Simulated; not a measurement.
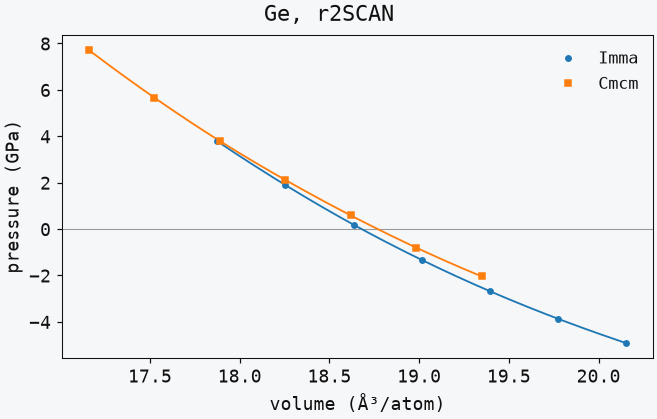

The picture above shows the pressure against volume, with one curve for each structure, for Ge.

Method: plane-wave DFT, no spin polarisation; energies at scaled volumes of the given cell, shape and fractions fixed, counted from the fit's minimum, third-order Birch-Murnaghan fit. Level: r2SCAN.

occupations Fermi–Dirac; smearing width 0.05 eV; potentials built-in PAW; wave cutoff 500 eV; density cutoff 2000 eV.

Settings that differ: Imma: k mesh 11×11×11; Cmcm: k mesh 10×10×6.

Tabulate the plotted points.

Imma:
```json
{"volume (Å³/atom)": "17.87", "pressure (GPa)": "3.79"}
{"volume (Å³/atom)": "18.25", "pressure (GPa)": "1.90"}
{"volume (Å³/atom)": "18.63", "pressure (GPa)": "0.19"}
{"volume (Å³/atom)": "19.01", "pressure (GPa)": "-1.33"}
{"volume (Å³/atom)": "19.39", "pressure (GPa)": "-2.68"}
{"volume (Å³/atom)": "19.78", "pressure (GPa)": "-3.87"}
{"volume (Å³/atom)": "20.16", "pressure (GPa)": "-4.92"}
```

Cmcm:
```json
{"volume (Å³/atom)": "17.16", "pressure (GPa)": "7.72"}
{"volume (Å³/atom)": "17.52", "pressure (GPa)": "5.67"}
{"volume (Å³/atom)": "17.89", "pressure (GPa)": "3.80"}
{"volume (Å³/atom)": "18.25", "pressure (GPa)": "2.12"}
{"volume (Å³/atom)": "18.62", "pressure (GPa)": "0.59"}
{"volume (Å³/atom)": "18.98", "pressure (GPa)": "-0.80"}
{"volume (Å³/atom)": "19.35", "pressure (GPa)": "-2.04"}
```

Keep in mind: shape and atomic fractions are frozen while scaling, which makes layered, chain and framework solids too stiff.

Timing: of two timed runs behind this (r2SCAN equation of state; inputs of 2 atoms), the shorter took 21 s of wall time and the longer 41 s, on 2 threads of AMD EPYC 9R45 (Zen 5) or Intel Xeon at 2.7 GHz. The hosts were shared with other jobs. The program was a development build.
